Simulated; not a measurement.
```
Zr O
1.0
     5.61720    0.00000    0.00000
    -2.80860    4.86464    0.00000
     0.00000    0.00000    5.18500
Zr O
6 2
Direct
  0.33330 0.00000 0.00000
  0.33330 0.33330 0.50000
  0.00000 0.33330 0.00000
  0.66670 0.00000 0.50000
  0.66670 0.66670 0.00000
  0.00000 0.66670 0.50000
  0.33333 0.66667 0.25000
  0.66667 0.33333 0.75000
```

Space group P6₃22; not relaxed (largest force 0.5 eV/Å).

The calculation used DFT PBE, scalar-relativistic, plane waves, PAW.

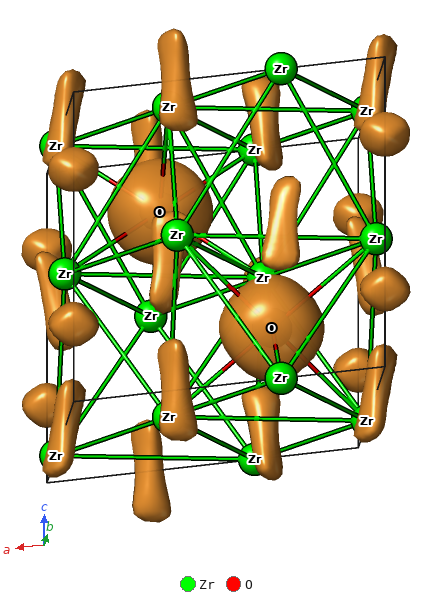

Zr3O. Isosurface of the electron localisation function at 0.65 (orange), seen at an oblique angle. Only the valence region is drawn (cores and ρ < 0.01 e/Å³ removed). Sticks mark near contacts.

Core electrons are frozen (PAW), and the valence fields are smoothed inside the atomic spheres.

### Identify the bonds, lone pairs and shells in this picture.

The ELF exceeds this value in two regions wrapped around O (the valence shell of each) and eight pockets between the atoms, centred on no nucleus (multi-centre or interstitial), counted in one cell of 8 atoms. Any copies at cell faces, edges or corners count once. Profiles from the grid: Zr–O (2.28 Å): the ELF peaks at about 0.80 in the valence shell of O, 0.6 Å from its nucleus, and drops to about 0.10 between the two atoms: no shared electron pair shows on this line. Zr–Zr (3.20 Å): the ELF is about 0.25 at the midpoint; no localised pair shows between them.

Run time: a run of the PBE single point behind this (8 atoms in its input) took 15 s (wall time) on 2 threads of Intel Xeon at 2.7 GHz, with a peak memory of 0.52 GiB. Command: `dft run input.yaml --threads 2 --pin off --max-ram 5120MiB --backend cpu --events-out ev --progress --plain --runs-dir out`. The host was shared, and the program was a development build.
